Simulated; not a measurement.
RbBiS2 (space group R-3m, No. 166): the input geometry of an electronic-structure calculation (not necessarily at equilibrium).

```
Rb Bi S
1.0
     4.15549    0.00000    0.00000
    -2.07775    3.59876    0.00000
     0.00000    0.00000   23.14155
Rb Bi S
3 3 6
Cartesian
  2.0777 1.1996 19.2846
  0.0000 2.3992 3.8569
  0.0000 0.0000 11.5708
  0.0000 0.0000 0.0000
  2.0777 1.1996 7.7139
  0.0000 2.3992 15.4277
  0.0000 0.0000 16.9824
  0.0000 2.3992 21.5868
  2.0777 1.1996 1.5547
  0.0000 0.0000 6.1591
  0.0000 2.3992 9.2686
  2.0777 1.1996 13.8730
```

Describe how the polyhedra about Bi are linked (bonds: Bi–S below 3.2 Å).

Bi: BiS6 octahedron, sharing edges with six neighbours.

They form layers of edge-sharing octahedra parallel to (001). Their corner atoms also have Rb as close neighbours (those links are not drawn).

Centre to centre across a shared edge: 4.16 Å.

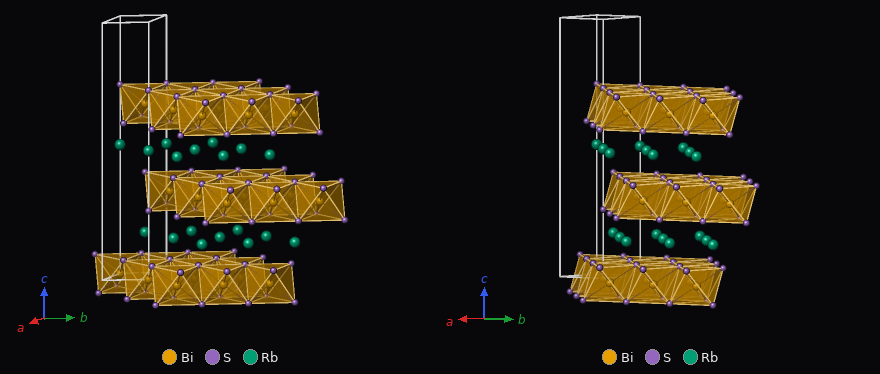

Polyhedra are drawn about Bi (bonds: Bi–S below 3.2 Å); other atoms are plain spheres. Two views of the same piece.

Timing: the PBEsol single point behind this (4 atoms in its input) needed 12 s on one thread (processor not recorded). The command was `dft run input.yaml --threads 1 --pin off --max-ram 1228MiB --backend cpu --events-out ev --progress --plain --runs-dir out`. The program was a development build.
